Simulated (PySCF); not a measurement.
**Energy of Rh along an even scaling of the cell**

System: Rh (Fm-3m, 1 atom in the cell).
Method: Kohn-Sham DFT of a periodic cell in Gaussian orbitals, PBEsol, DZVP-MOLOPT-SR/GTH-PBE, no spin polarisation (PySCF 2.14.0).

The 7 runs differ only in the geometry, by an even scaling of the cell at fixed fractional positions. The structure derives from an entry of the Crystallography Open Database.

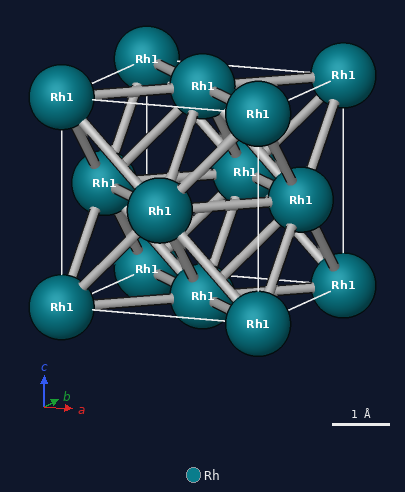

Figure 1. The structure of run 4 (ball-and-stick view of the cell 4 times as large as that of the calculation, set on its symmetry axes, seen slightly off an axis; atoms are numbered from 1 in the order of the input). An atom can appear more than once, as a periodic image.

### Input of run 4
```python
import json
import numpy as np
from pyscf.pbc import gto, scf, dft, df

cell = gto.Cell()
cell.basis = 'DZVP-MOLOPT-SR-GTH-q17'
cell.pseudo = 'GTH-PBE-q17'
cell.fromfile('Rh.cif')
cell.ke_cutoff = 94  # hartree
cell.exp_to_discard = 0.02
cell.precision = 1e-08
cell.space_group_symmetry = True
cell.symmorphic = False
cell.max_memory = 5880  # MB
cell.verbose = 4
cell.build()

res = {}
kpts = cell.make_kpts([4, 4, 4], space_group_symmetry=True, time_reversal_symmetry=True)
cell.space_group_symmetry = False  # the mesh holds the operations; no search on the supercells of the integral code
mf = dft.KRKS(cell, kpts, xc='pbesol')
mf = mf.multigrid_numint()
mf = mf.smearing(sigma=0.00183747, method='fermi')  # hartree
mf.conv_tol = 1e-07
mf.max_cycle = 60

mf.kernel()
res.update(converged=bool(mf.converged), e_tot=mf.e_tot, nelec=cell.nelectron, nao=cell.nao, mesh=list(map(int, cell.mesh)), a=cell.lattice_vectors().tolist(), coords=cell.atom_coords().tolist(),
           mo_energy=[np.real(x).tolist() for x in mf.mo_energy], mo_occ=[np.real(x).tolist() for x in mf.mo_occ])
res.update(e_free=mf.e_free, e_zero=mf.e_zero)
res.update(kpts=kpts.kpts_scaled_ibz.tolist(), weights=kpts.weights_ibz.tolist())
res['parts'] = {k: float(np.real(v)) for k, v in mf.scf_summary.items() if np.isscalar(v)}
json.dump(res, open('results.json', 'w'))
if not mf.converged:
    raise SystemExit('SCF not converged')

print('levels (eV)')
for i, kp in enumerate(res['kpts'][:40]):
    print('k %7.4f %7.4f %7.4f  ' % tuple(kp), ' '.join('%.3f' % (x * 27.211386) for x in res['mo_energy'][i][:14]))

mf = mf.to_khf()  # unfold to the whole mesh
kpts = mf.kpts
# Mulliken populations
dm, s = np.asarray(mf.make_rdm1()), np.asarray(mf.get_ovlp())
sites = cell.aoslice_by_atom()[:, 2:]
tot = np.einsum('kij,kji->i', dm, s).real / len(kpts)
res['mulliken'] = [cell.atom_charge(i) - tot[a0:a1].sum() for i, (a0, a1) in enumerate(sites)]
print('Mulliken charges', np.round(res['mulliken'], 5))
res['done'] = True
json.dump(res, open('results.json', 'w'))
```

### File Rh.cif of run 4
```
data_Rh
_cell_length_a 2.68396521
_cell_length_b 2.68396521
_cell_length_c 2.68396521
_cell_angle_alpha 60.00000000
_cell_angle_beta 60.00000000
_cell_angle_gamma 60.00000000
_space_group_name_H-M_alt 'P1'
_space_group_name_Hall 'P 1'
_space_group_IT_number 1
loop_
_space_group_symop_operation_xyz
'x,y,z'
loop_
_atom_site_label
_atom_site_type_symbol
_atom_site_symmetry_multiplicity
_atom_site_Wyckoff_symbol
_atom_site_fract_x
_atom_site_fract_y
_atom_site_fract_z
_atom_site_occupancy
Rh1 Rh 1 a 0.0000000000 0.0000000000 0.0000000000 1
```

Command:
```bash
OMP_NUM_THREADS=4 python -u run.py > log
```

Lattice vectors (Å) and fractional positions of run 4:
```
   0.000000    1.897850    1.897850
   1.897850    0.000000    1.897850
   1.897850    1.897850    0.000000
Rh  0.000000  0.000000  0.000000
```

Run 5 has the same physical settings and fractional positions; its lattice vectors (Å) are:
```
   0.000000    1.910419    1.910419
   1.910419    0.000000    1.910419
   1.910419    1.910419    0.000000
```

### Results, with one run withheld

| run | volume per atom (Å³) | free energy per atom, from the lowest run given (meV) |
| --- | --- | --- |
| 1 | 12.851 | 16.98 |
| 2 | 13.125 | 2.61 |
| 3 | 13.398 | 0.00 |
| 4 | 13.671 | 7.47 |
| 5 | 13.945 | ? |
| 6 | 14.218 | 49.36 |
| 7 | 14.492 | 81.46 |

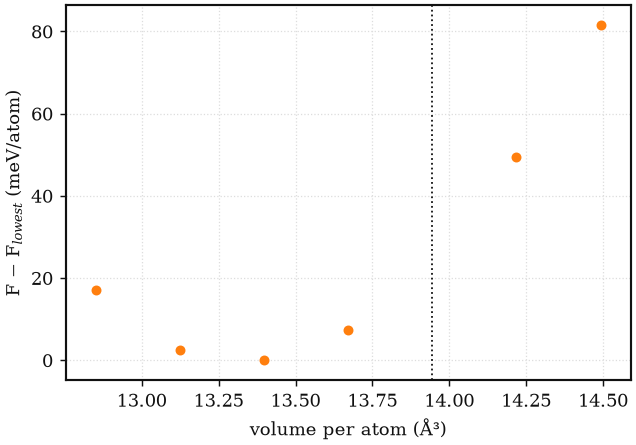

Figure 2. Free energy per atom of the runs given; the dotted line marks run 5.

What should run 5 give?

A cubic polynomial in V^(−2/3) (the Birch–Murnaghan form), fitted to the 6 runs given, misses them by at most 0.09 meV per atom. With x = V^(−2/3) − 0.17546 Å⁻², it reads F = 4.8801 − 4337.6 x + 8.832e+05 x² + 2.2482e+06 x³ (meV per atom). At run 5 it gives 24.41 meV per atom, and the run itself gives 24.37. The fit has its minimum at 13.328 Å³ per atom, where V d²F/dV² gives 304 GPa: the bulk modulus at this level, since symmetry fixes the shape and the positions.

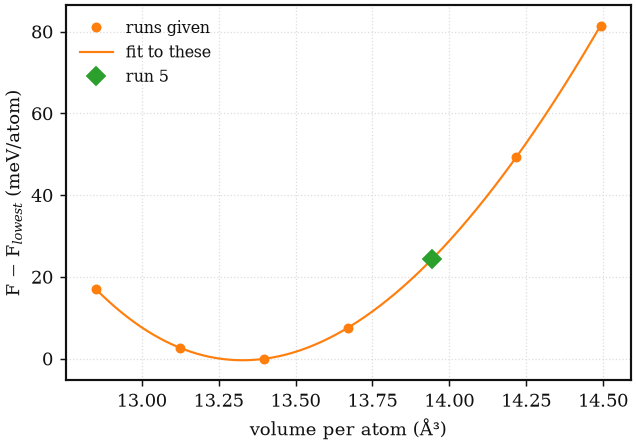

Figure 3. The fit and the withheld run.

### Output, shortened to warnings, some set-up lines, iterations and results (run 5)
```
k-points in IBZ                         weights
[...]
cycle= 1 E= -109.990789706523  delta_E= -0.0447  |g|= 2.05  |ddm|= 16.6
cycle= 2 E= -109.790474637521  delta_E=  0.2  |g|= 2.44  |ddm|=   20
cycle= 3 E= -110.268032824232  delta_E= -0.478  |g|= 0.0396  |ddm|= 10.5
cycle= 4 E= -110.268090770228  delta_E= -5.79e-05  |g|= 0.0138  |ddm|= 0.186
cycle= 5 E= -110.268105081436  delta_E= -1.43e-05  |g|= 0.000756  |ddm|= 0.0677
cycle= 6 E= -110.268105128252  delta_E= -4.68e-08  |g|= 1.35e-06  |ddm|= 0.00373
    sigma = 0.00183747  Optimized mu = 0.834457168221  entropy = 0.00154549732022
nelec by numeric integration = 16.999999999999964
    Total E(T) = -110.268105128156  Free energy = -110.268107967961  E0 = -110.268106548059
Extra cycle  E= -110.268105128156  delta_E= 9.61e-11  |g|= 5.81e-07  |ddm|= 1.27e-05
converged SCF energy = -110.268105128156
levels (eV)
k  0.0000  0.0000  0.0000   -60.370 -25.070 -25.070 -25.070 14.442 19.495 19.495 19.495 21.598 21.598 45.227 51.487 51.487 51.487
k  0.5000  0.5000 -0.0000   -60.244 -25.724 -25.326 -25.326 16.242 16.631 23.126 23.560 23.560 25.832 34.773 37.956 37.956 46.612
k  0.5000  0.5000  0.5000   -60.278 -25.764 -25.167 -25.167 16.415 19.426 19.426 23.150 23.150 23.156 31.076 46.036 48.061 48.061
k  0.7500  0.5000  0.2500   -60.244 -25.527 -25.527 -25.333 17.535 18.745 18.745 21.386 23.563 32.405 32.405 34.260 35.582 58.039
k  0.7500  0.7500 -0.0000   -60.306 -25.407 -25.199 -25.199 16.826 17.896 20.605 21.111 21.111 22.320 44.415 44.415 47.749 48.319
k  0.7500  0.7500  0.2500   -60.260 -25.646 -25.349 -25.247 17.211 18.148 19.970 21.051 23.268 26.778 32.834 39.606 42.597 48.270
k  0.7500  0.7500  0.5000   -60.276 -25.569 -25.365 -25.168 18.099 18.661 19.069 20.694 21.484 25.549 37.174 37.190 49.313 50.352
k  0.7500  0.7500  0.7500   -60.322 -25.422 -25.119 -25.119 16.267 19.313 19.861 19.861 21.759 21.759 39.627 48.314 52.123 52.123
Mulliken charges [-0.]
```

Notes: Points of doubt noted for this run: coarse mesh. The k-point mesh may be coarse for a cell of this size, so the results may not be converged.

Run times: 7 timed runs behind this took 24 to 30 s of wall time each (median 28 s), on 4 threads of Arm Neoverse V1. The hosts were shared with other jobs, which can slow a run.
